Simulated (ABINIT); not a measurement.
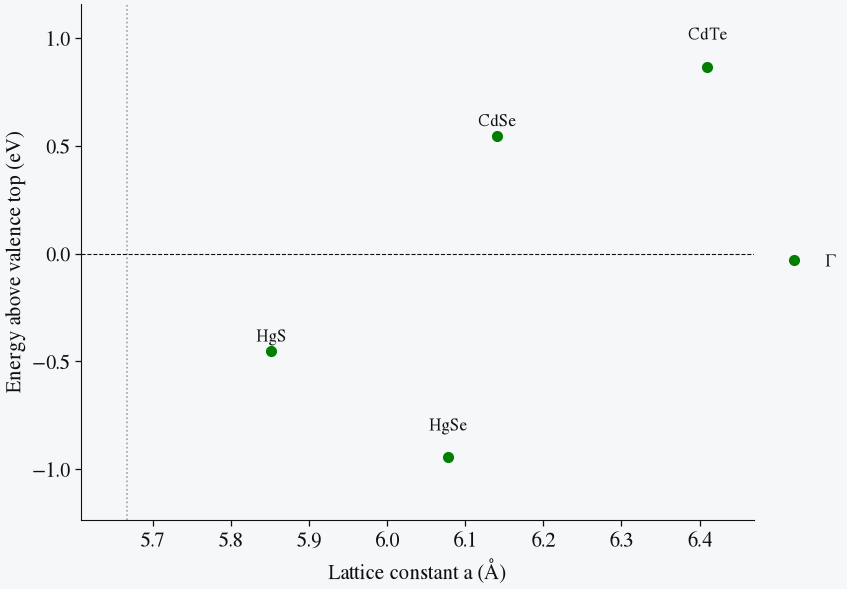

Lowest conduction level at Γ, counted from the valence-band top at Γ, for five zincblende crystals against the lattice constant, each in its database cell. A negative value at Γ means that the s-like level, then filled, lies under the p-like triplet: the bands are inverted and there is no gap. All by ABINIT with PBE, without spin-orbit coupling, no moments; potentials: PseudoDojo NC SR PBE v0.4 stringent, PseudoDojo NC SR PBE v0.4.1 standard and SPMS NC PBE v1.0.

| compound | a (Å) | k mesh | Γ (eV) |
| --- | --- | --- | --- |
| HgS | 5.852 | 6×6×6 | −0.45 |
| HgSe | 6.078 | 6×6×6 | −0.95 |
| CdSe | 6.141 | 6×6×6 | 0.55 |
| CdTe | 6.410 | 5×5×5 | 0.87 |

ZnSe (a = 5.668 Å, dotted line) is left out. Estimate its values.

Answer. A straight line through the other values at Γ gives −1.21 eV. The run gives 1.28 eV at Γ, so the line misses by 2.49 eV: the lattice constant alone doesn't fix the gap.

Does the value at Γ follow the lattice constant?

Answer. No: there is no clear trend (correlation −0.04), from −0.95 eV in HgSe to 1.28 eV in ZnSe.

Spin-orbit coupling is left out, which matters for Hg, Te and Se. The usual form of HgS is cinnabar. CdSe: the cell is a database's computed one, not the measured one. Whether the bands of zincblende HgS are inverted is disputed; GW and measurements point to a positive gap.

Timing: 5 timed runs behind this (PBE single point; inputs of 2 atoms) needed 20 s to 2.3 min of wall time each (median 50 s), on one thread of various Arm Neoverse and Intel Xeon processors. Launch command: `abinit run.abi > log 2>&1`. The hosts were shared with other jobs, which can slow a run.
